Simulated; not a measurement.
## Run report: CaNi₂As₂, geometry relaxation (part 1 of 3)

CaNi₂As₂ (I4/mmm, 5 atoms in the cell), computed with DFT, PBE, plane waves, PAW, no spin polarisation.

The structure derives from a Materials Project entry. Figures and captions count atoms from 1; the log counts them from 0 in places.

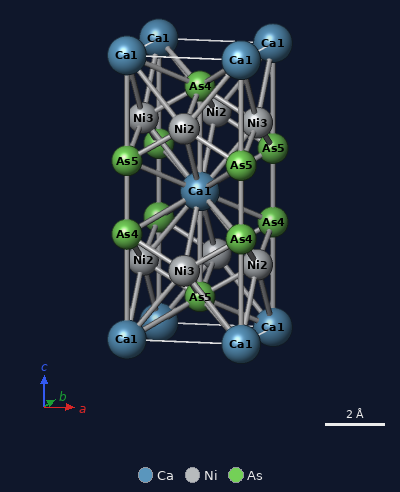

Fig. 1: The starting structure (ball-and-stick view of the cell 2 times as large as that of the calculation, set on its symmetry axes, seen slightly off an axis; atoms are numbered from 1 in the order of the input).

### Input
```yaml
crystal:
  lattice:
    - [-2.0182729348, 2.0182729348, 4.8906063332]
    - [2.0182729348, -2.0182729348, 4.8906063332]
    - [2.0182729348, 2.0182729348, -4.8906063332]
  atoms:
    - { symbol: Ca, position: [0.0, 0.0, 0.0] }
    - { symbol: Ni, position: [0.75, 0.25, 0.5] }
    - { symbol: Ni, position: [0.25, 0.75, 0.5] }
    - { symbol: As, position: [0.3705375585, 0.3705375585, 0.0] }
    - { symbol: As, position: [0.6294624415, 0.6294624415, 0.0] }
basis:
  ecutwfc: 240.0
kpoints:
  mp_grid: { grid: [12, 12, 12] }
hamiltonian:
  xc: pbe
scf:
  occupations: { method: gaussian, width: 0.1 }
output:
  forces: true
  stress: true
  eigenvalues: true
relax:
  adjacent_minimum: "off"
  f_tol: 0.01
  max_steps: 30
  cell: { stress_tol: 0.1, fix: [volume] }
```

Hardware: 1 thread of AMD EPYC (Zen 3), 192 GiB of memory available, shared host.

Launched with:
```bash
dft run input.yaml --threads 1 --pin off --max-ram 2560MiB --backend cpu --events-out ev --progress --plain --runs-dir out
```

### The program's output
```
Warning: basis.ecutwfc = 240 eV is below the records' recommended 420 eV, and the density's cutoff is lower with it unless basis.ecutrho_ratio is high enough to keep the records' density cutoff: compare with a run at a higher cutoff
Engine: dft, x86_64-unknown-linux-gnu
Pseudopotentials: kind: paw
Pseudopotential: Ca, paw, valence charge 10, recommended cutoff 420 eV (normal), Ca.paw
Pseudopotential: Ni, paw, valence charge 18, recommended cutoff 420 eV (normal), Ni.paw
Pseudopotential: As, paw, valence charge 15, recommended cutoff 420 eV (normal), As.paw
Functional definition: PBE
  parameter kappa = 0.804
  parameter beta = 0.06672455060314922
  exchange = pbe_x(kappa = kappa, mu = beta*pi^2/3)
  correlation = pbe_c(beta = beta)
Crystal: 5 atoms, lattice volume = 79.686 Å³
Basis set: ecut = 240 eV, 649 PW (Γ), exchange–correlation on 60×60×60 points (8 copies of the dense FFT grid, shifted against one another)
Bands: 46, of which v1, the nominal top of the filled ones, is band 38 counted from 1 (37 counted from 0)
Symmetry: 16 space group operations
Space group: I4/mmm (ITA 139), of the structure as read, at distance tolerance 4.3e-5 Å
k-points: 163 of 1728
Non-local potential: Ca, projectors of the file, l = 0: 3, l = 1: 2, l = 2: 2
Non-local potential: Ni, projectors of the file, l = 0: 3, l = 1: 2, l = 2: 3, l = 3: 1
Non-local potential: As, projectors of the file, l = 0: 2, l = 1: 2, l = 2: 3, l = 3: 1
PAW form: soft (Blöchl's): semilocal exchange-correlation on the pseudo side does not see the compensation charge
PAW one-centre angular grid: Ca, 110 points (default); XC on 64 Gauss nodes
PAW one-centre angular grid: Ni, 590 points (default); XC on 64 Gauss nodes
PAW one-centre angular grid: As, 590 points (default); XC on 64 Gauss nodes
Initial density: superposition of atomic densities (neutral atoms: chi_scale 0, normalization atom), corrected by the library's trained network
Initial wavefunctions: pseudopotential atomic-orbital guess
Functional: x = pbe(κ = 0.804, μ = 0.2195149727645171), c = pbe(β = 0.06672455060314922)
SCF iter   1: F=—  HF=-23203.527561 eV  |F-HF|=—  |Δ(HF+E_count)|=         —  Δρ=3.98e-2  dr2=4.14e-1  ethr=1.77e-3  ⟨swp⟩=6.4  Hψ=28021  notcnv=0  defer=27
preconditioner: auto → Kerker (q_TF=auto, 2.707 Å⁻¹)  [metal: Δε(μ)=0.009 eV  Ē_g=10.111 eV  σ=0.100 eV  W_gap=0.05  n_scr=32 (ndim 8)  ℏωp=25.6 eV  f_vac=0.000  D(μ)=2.42/eV (n_scr^D=14)]
SCF iter   2: F=—  HF=-23202.822979 eV  |F-HF|=—  |Δ(HF+E_count)|=   7.05e-1  Δρ=1.57e-2  dr2=1.97e-1  ethr=5.44e-4  ⟨swp⟩=2.0  Hψ=15892  notcnv=0  defer=408
SCF iter   3: F=—  HF=-23202.727758 eV  |F-HF|=—  |Δ(HF+E_count)|=   9.52e-2  Δρ=1.14e-2  dr2=1.06e-1  ethr=2.59e-4  ⟨swp⟩=2.8  Hψ=13265  notcnv=0  defer=408
SCF iter   4: F=—  HF=-23202.704395 eV  |F-HF|=—  |Δ(HF+E_count)|=   2.34e-2  Δρ=2.08e-3  dr2=4.32e-3  ethr=1.40e-4  ⟨swp⟩=1.8  Hψ=7637  notcnv=0  defer=408
SCF iter   5: F=—  HF=-23202.702705 eV  |F-HF|=—  |Δ(HF+E_count)|=   1.69e-3  Δρ=7.03e-4  dr2=5.21e-4  ethr=5.68e-6  ⟨swp⟩=2.0  Hψ=11591  notcnv=0  defer=408
SCF iter   6: F=—  HF=-23202.702525 eV  |F-HF|=—  |Δ(HF+E_count)|=   1.80e-4  Δρ=1.83e-4  dr2=5.37e-5  ethr=6.85e-7  ⟨swp⟩=2.4  Hψ=10213  notcnv=0  defer=408
SCF iter   7: F=—  HF=-23202.702502 eV  |F-HF|=—  |Δ(HF+E_count)|=   2.30e-5  Δρ=3.15e-5  dr2=1.65e-6  ethr=7.07e-8  ⟨swp⟩=2.0  Hψ=9944  notcnv=0  defer=407
SCF iter   8: F=-23202.702502 eV  HF=-23202.702502 eV  |F-HF|=3.54e-8  |Δ(HF+E_count)|=   2.52e-7  Δρ=9.89e-6  dr2=9.70e-8  ethr=1.32e-10  ⟨swp⟩=7.0  Hψ=30608  notcnv=0
SCF 1 converged in 8 iterations: F = -23202.702502 eV  dr2 = 9.70e-8
  greatest PAW one-centre occupation: 1.014 electrons in one spin orbital (limit 2), on the Ni atom at site 2 (counted from 0), in its partial waves of l = 1
relax step   1: F+E_penalty+E_count = -23202.70250194 eV  Δ(F+E_penalty+E_count) = +0.000e0 eV  max|allowed force component| = 1.803e-1 eV/Å  Δτ_max = 0.0000 Å  P = +6.796 GPa  Ω = 79.686 Å³  fix = [volume]  reactions: volume +6.796 GPa  (8 SCF iters, dr2 threshold 1.00e-7 eV, accepted)
Initial density: handed on by an earlier stage of this run
Initial wavefunctions: those handed on with the density
iter 1 solved again at ethr=2.27e-7 eV; its pass at ethr=3.10e-3 eV (dr2=1.73e-4 eV) is discarded
SCF iter   1: F=—  HF=-23202.703109 eV  |F-HF|=—  |Δ(HF+E_count)|=         —  Δρ=7.81e-4  dr2=1.68e-4  ethr=2.27e-7  ⟨swp⟩=2.0  Hψ=30076  notcnv=0
preconditioner: auto → Kerker (q_TF=auto, 2.707 Å⁻¹)  [metal: Δε(μ)=0.016 eV  Ē_g=10.113 eV  σ=0.100 eV  W_gap=0.09  n_scr=32 (ndim 8)  ℏωp=25.6 eV  f_vac=0.000  D(μ)=2.22/eV (n_scr^D=14)]
SCF iter   2: F=—  HF=-23202.703087 eV  |F-HF|=—  |Δ(HF+E_count)|=   2.25e-5  Δρ=4.08e-4  dr2=7.50e-5  ethr=2.21e-7  ⟨swp⟩=1.0  Hψ=7498  notcnv=0
SCF iter   3: F=—  HF=-23202.703077 eV  |F-HF|=—  |Δ(HF+E_count)|=   9.85e-6  Δρ=5.87e-5  dr2=8.85e-6  ethr=9.87e-8  ⟨swp⟩=1.3  Hψ=7594  notcnv=0
SCF iter   4: F=—  HF=-23202.703075 eV  |F-HF|=—  |Δ(HF+E_count)|=   2.12e-6  Δρ=1.96e-5  dr2=6.14e-7  ethr=1.16e-8  ⟨swp⟩=2.0  Hψ=9081  notcnv=0
iter 5 did not close the SCF: its close was put off for the readings that it lacked (scf_convergence_deferred on its scf_iter line)
SCF iter   5: F=-23202.703075 eV  HF=-23202.703075 eV  |F-HF|=9.83e-9  |Δ(HF+E_count)|=   9.86e-8  Δρ=5.38e-6  dr2=2.89e-8  ethr=8.08e-10  ⟨swp⟩=2.0  Hψ=9542  notcnv=0
SCF iter   6: F=-23202.703075 eV  HF=-23202.703075 eV  |F-HF|=4.43e-9  |Δ(HF+E_count)|=   1.64e-9  Δρ=2.54e-6  dr2=4.63e-9  ethr=3.80e-11  ⟨swp⟩=1.1  Hψ=20297  notcnv=0
SCF 2 converged in 6 iterations: F = -23202.703075 eV  dr2 = 4.63e-9
relax step   2: F+E_penalty+E_count = -23202.70307453 eV  Δ(F+E_penalty+E_count) = -5.726e-4 eV  max|allowed force component| = 5.923e-2 eV/Å  Δτ_max = 0.0084 Å  P = +6.627 GPa  Ω = 79.686 Å³  energy of the carried Pulay correction = +3.803e-14 eV  fix = [volume]  reactions: volume +6.627 GPa  (6 SCF iters, dr2 threshold 5.00e-7 eV, accepted)
Basis set: ecut = 240 eV, 657 PW (Γ), exchange–correlation on 60×60×60 points (8 copies of the dense FFT grid, shifted against one another)
iter 1 solved again at ethr=4.10e-6 eV; its pass at ethr=3.10e-3 eV (dr2=3.11e-3 eV) is discarded
SCF iter   1: F=—  HF=-23202.699676 eV  |F-HF|=—  |Δ(HF+E_count)|=         —  Δρ=2.13e-3  dr2=2.98e-3  ethr=4.10e-6  ⟨swp⟩=2.3  Hψ=27483  notcnv=0
preconditioner: auto → Kerker (q_TF=auto, 2.707 Å⁻¹)  [metal: Δε(μ)=0.009 eV  Ē_g=10.114 eV  σ=0.100 eV  W_gap=0.05  n_scr=32 (ndim 8)  ℏωp=25.6 eV  f_vac=0.000  D(μ)=2.19/eV (n_scr^D=14)]
SCF iter   2: F=—  HF=-23202.699452 eV  |F-HF|=—  |Δ(HF+E_count)|=   2.24e-4  Δρ=8.57e-4  dr2=6.26e-4  ethr=3.92e-6  ⟨swp⟩=1.0  Hψ=7499  notcnv=0
SCF iter   3: F=—  HF=-23202.699381 eV  |F-HF|=—  |Δ(HF+E_count)|=   7.13e-5  Δρ=2.15e-4  dr2=7.10e-5  ethr=8.24e-7  ⟨swp⟩=1.3  Hψ=7549  notcnv=0
SCF iter   4: F=—  HF=-23202.699357 eV  |F-HF|=—  |Δ(HF+E_count)|=   2.35e-5  Δρ=7.47e-5  dr2=5.90e-6  ethr=9.34e-8  ⟨swp⟩=2.0  Hψ=9340  notcnv=0
SCF iter   5: F=—  HF=-23202.699356 eV  |F-HF|=—  |Δ(HF+E_count)|=   1.28e-6  Δρ=2.83e-5  dr2=6.33e-7  ethr=7.77e-9  ⟨swp⟩=2.0  Hψ=9729  notcnv=0
SCF iter   6: F=-23202.699356 eV  HF=-23202.699356 eV  |F-HF|=2.85e-8  |Δ(HF+E_count)|=   2.69e-8  Δρ=5.71e-6  dr2=3.21e-8  ethr=6.58e-10  ⟨swp⟩=3.0  Hψ=20400  notcnv=0
SCF 3 converged in 6 iterations: F = -23202.699356 eV  dr2 = 3.21e-8
relax step   3: F+E_penalty+E_count = -23202.69935597 eV  Δ(F+E_penalty+E_count) = +3.719e-3 eV  max|allowed force component| = 2.709e-1 eV/Å  Δτ_max = 0.0138 Å  P = +6.345 GPa  Ω = 79.686 Å³  energy of the carried Pulay correction = -9.506e-15 eV  fix = [volume]  (6 SCF iters, dr2 threshold 5.00e-7 eV, rejected (line search))
iter 1 solved again at ethr=1.70e-6 eV; its pass at ethr=3.10e-3 eV (dr2=1.29e-3 eV) is discarded
SCF iter   1: F=—  HF=-23202.704519 eV  |F-HF|=—  |Δ(HF+E_count)|=         —  Δρ=1.58e-3  dr2=1.40e-3  ethr=1.70e-6  ⟨swp⟩=2.0  Hψ=26963  notcnv=0
preconditioner: auto → Kerker (q_TF=auto, 2.707 Å⁻¹)  [metal: Δε(μ)=0.022 eV  Ē_g=10.110 eV  σ=0.100 eV  W_gap=0.12  n_scr=32 (ndim 8)  ℏωp=25.6 eV  f_vac=0.000  D(μ)=2.22/eV (n_scr^D=14)]
SCF iter   2: F=—  HF=-23202.704425 eV  |F-HF|=—  |Δ(HF+E_count)|=   9.36e-5  Δρ=6.52e-4  dr2=2.71e-4  ethr=1.70e-6  ⟨swp⟩=1.0  Hψ=7500  notcnv=0
SCF iter   3: F=—  HF=-23202.704397 eV  |F-HF|=—  |Δ(HF+E_count)|=   2.88e-5  Δρ=1.64e-4  dr2=2.87e-5  ethr=3.56e-7  ⟨swp⟩=1.2  Hψ=7541  notcnv=0
SCF iter   4: F=—  HF=-23202.704386 eV  |F-HF|=—  |Δ(HF+E_count)|=   1.02e-5  Δρ=4.79e-5  dr2=2.55e-6  ethr=3.78e-8  ⟨swp⟩=2.0  Hψ=9214  notcnv=0
SCF iter   5: F=—  HF=-23202.704385 eV  |F-HF|=—  |Δ(HF+E_count)|=   1.33e-6  Δρ=1.85e-5  dr2=2.62e-7  ethr=3.36e-9  ⟨swp⟩=2.0  Hψ=9733  notcnv=0
SCF iter   6: F=—  HF=-23202.704385 eV  |F-HF|=—  |Δ(HF+E_count)|=   1.05e-8  Δρ=4.05e-6  dr2=2.06e-8  ethr=3.44e-10  ⟨swp⟩=2.0  Hψ=10605  notcnv=0
SCF iter   7: F=—  HF=-23202.704385 eV  |F-HF|=—  |Δ(HF+E_count)|=   7.71e-9  Δρ=1.39e-6  dr2=2.25e-9  ethr=2.70e-11  ⟨swp⟩=2.0  Hψ=12047  notcnv=0
SCF iter   8: F=—  HF=-23202.704385 eV  |F-HF|=—  |Δ(HF+E_count)|=  2.40e-10  Δρ=5.25e-7  dr2=3.14e-10  ethr=2.96e-12  ⟨swp⟩=2.0  Hψ=11836  notcnv=0
SCF iter   9: F=-23202.704385 eV  HF=-23202.704385 eV  |F-HF|=7.28e-12  |Δ(HF+E_count)|=  3.64e-12  Δρ=1.42e-7  dr2=2.25e-11  ethr=1.00e-12  ⟨swp⟩=3.1  Hψ=20546  notcnv=0
SCF 4 converged in 9 iterations: F = -23202.704385 eV  dr2 = 2.25e-11
relax step   4: F+E_penalty+E_count = -23202.70438508 eV  Δ(F+E_penalty+E_count) = -1.311e-3 eV  max|allowed force component| = 1.928e-4 eV/Å  Δτ_max = 0.0017 Å  P = +6.588 GPa  Ω = 79.686 Å³  energy of the carried Pulay correction = +1.825e-12 eV  fix = [volume]  reactions: volume +6.588 GPa  (9 SCF iters, accepted)
Initial wavefunctions: pseudopotential atomic-orbital guess (no wavefunctions were taken with the density)
iter 1 solved again at ethr=3.66e-6 eV; its pass at ethr=3.10e-3 eV (dr2=2.78e-3 eV) is discarded
SCF iter   1: F=—  HF=-23202.703610 eV  |F-HF|=—  |Δ(HF+E_count)|=         —  Δρ=6.00e-5  dr2=8.93e-7  ethr=3.66e-6  ⟨swp⟩=2.0  Hψ=39077  notcnv=0
eigensolver tolerance schedule: the retry pair's looser diagonalisation over-reported the residual by 3115.62 of it (diagonalisation noise at an unbounded share of the residual, at the tolerance the schedule requests for it); recorded, not acted on — ethr = c·dr2/N_el stays at c = 1.0e-1
preconditioner: auto → Kerker (q_TF=auto, 2.707 Å⁻¹)  [metal: Δε(μ)=0.013 eV  Ē_g=10.114 eV  σ=0.100 eV  W_gap=0.08  n_scr=32 (ndim 8)  ℏωp=25.6 eV  f_vac=0.000  D(μ)=2.22/eV (n_scr^D=14)]
SCF iter   2: F=—  HF=-23202.703607 eV  |F-HF|=—  |Δ(HF+E_count)|=   2.82e-6  Δρ=3.40e-5  dr2=3.09e-7  ethr=1.18e-9  ⟨swp⟩=2.3  Hψ=13884  notcnv=0
SCF iter   3: F=—  HF=-23202.703607 eV  |F-HF|=—  |Δ(HF+E_count)|=   6.10e-9  Δρ=4.61e-6  dr2=9.84e-9  ethr=4.07e-10  ⟨swp⟩=2.0  Hψ=11954  notcnv=0
SCF iter   4: F=—  HF=-23202.703607 eV  |F-HF|=—  |Δ(HF+E_count)|=   3.24e-9  Δρ=1.38e-6  dr2=8.78e-10  ethr=1.29e-11  ⟨swp⟩=2.0  Hψ=11761  notcnv=0
iter 5 did not close the SCF: its close was put off for the readings that it lacked (scf_convergence_deferred on its scf_iter line)
SCF iter   5: F=-23202.703607 eV  HF=-23202.703607 eV  |F-HF|=3.64e-12  |Δ(HF+E_count)|=  3.02e-10  Δρ=3.85e-7  dr2=1.18e-10  ethr=1.16e-12  ⟨swp⟩=2.0  Hψ=8888  notcnv=0
SCF iter   6: F=-23202.703607 eV  HF=-23202.703607 eV  |F-HF|=1.46e-11  |Δ(HF+E_count)|=  1.82e-11  Δρ=1.28e-7  dr2=2.43e-11  ethr=1.00e-12  ⟨swp⟩=2.0  Hψ=21835  notcnv=0
SCF 5 converged in 6 iterations: F = -23202.703607 eV  dr2 = 2.43e-11
relax step   5: F+E_penalty+E_count = -23202.70360702 eV  Δ(F+E_penalty+E_count) = +7.781e-4 eV  max|allowed force component| = 6.972e-4 eV/Å  Δτ_max = 0.0000 Å  P = +6.590 GPa  Ω = 79.686 Å³  fix = [volume]  reactions: volume +6.590 GPa  stress off target by 1.46e-1 GPa on what of the cell is left free  SCF on the basis re-selected at this cell (its energy is not comparable with the rows above)  (6 SCF iters)
basis re-selected at this cell: Δ(F+E_penalty+E_count) = +7.781e-4 eV, ΔP = +0.002 GPa vs the last step (what re-selecting the basis moved, of the pressure what is left beyond the Pulay correction that the steps carried, after the strain that the cell walked since its last selection, with what the two solves' SCF thresholds leave and, on support functions, any second-order correction that the steps lacked; it is no measure of the basis error at this ecutwfc). This SCF's stress stands 1.46e-1 GPa from its target on what of the cell is left free (relax.cell.stress_tol is 1.00e-1 GPa) and its largest allowed force component is 6.97e-4 eV/Å (relax.f_tol is 1.00e-2 eV/Å): not within both, so this SCF does not close the relaxation
iter 1 solved again at ethr=2.77e-9 eV; its pass at ethr=3.10e-3 eV (dr2=2.11e-6 eV) is discarded
```

Time and hardware: the PBE fixed-volume relaxation behind this (5 atoms in its input) took 2.8 min on one thread of AMD EPYC 7R43 (Zen 3). The machine was shared, so the time is rough. The program was a development build.
